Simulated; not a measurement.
The coordinates of a crystal:

```yaml
crystal:
  lattice:
    - [4.06224, 0.00000, 0.00000]
    - [0.00000, 2.89269, 2.90161]
    - [0.00000, -2.89269, 2.90161]
  atoms:
    - { symbol: Ba, position: [0.00000, 0.00000, 0.00000] }
    - { symbol: Ti, position: [0.50000, 0.50790, 0.50790] }
    - { symbol: O, position: [0.00000, 0.49210, 0.49210] }
    - { symbol: O, position: [0.50000, 0.50251, 0.99371] }
    - { symbol: O, position: [0.50000, 0.99371, 0.50251] }
```

Q: Summarise the structure in words.

A: The solid is BaTiO$_{3}$. Strictly the space group is Amm2 (No. 38, within 0.01 Å). It is a distorted form of a primitive cubic structure, space group Pm-3m (No. 221) within 0.25 Å: cubic perovskite. There are 5 atoms in the cell: 1 Ba, 1 Ti, 3 O. The neighbours of Ba are twelve O in a cuboctahedral arrangement at 2.86 to 2.95 Å. Ti bonds to six O in an octahedral arrangement at 1.99 to 2.11 Å. O is coordinated by four Ba and two Ti in a distorted octahedral arrangement (2.86 to 2.95 Å to Ba, 1.99 to 2.11 Å to Ti). The bonds build a three-dimensional framework.

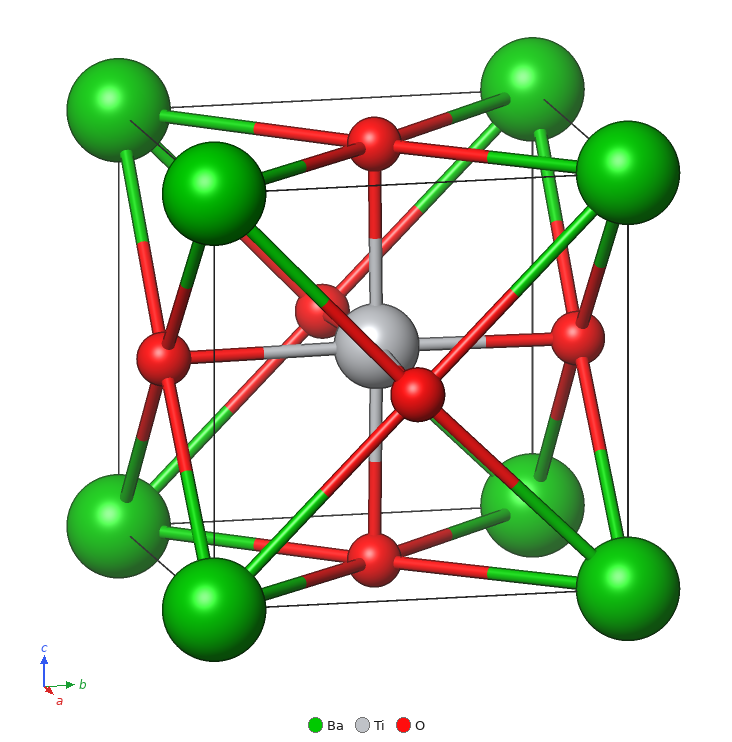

An orthographic ball-and-stick view of the structure, slightly off an axis. The unit cell is drawn as a box.

Origin of the cell: a structure as deposited in the Crystallography Open Database. Earlier steps of the study may have refined or changed the cell and positions. It went into a calculation with the program.

At this level of theory the cell isn't at rest (stretched, at -6 GPa), so its distances can differ from those at equilibrium, the more so the softer the solid.

Timing: a run of the PBE+U single point behind this (5 atoms in its input) took 54 s (wall time) on one thread of AMD EPYC 9R45 (Zen 5), with a peak memory of 1.1 GiB. The command was `dft run input.yaml --threads 1 --pin off --max-ram 2560MiB --backend cpu --events-out ev --progress --plain --runs-dir out`. The host was shared, so the time is rough. The program was a development build.
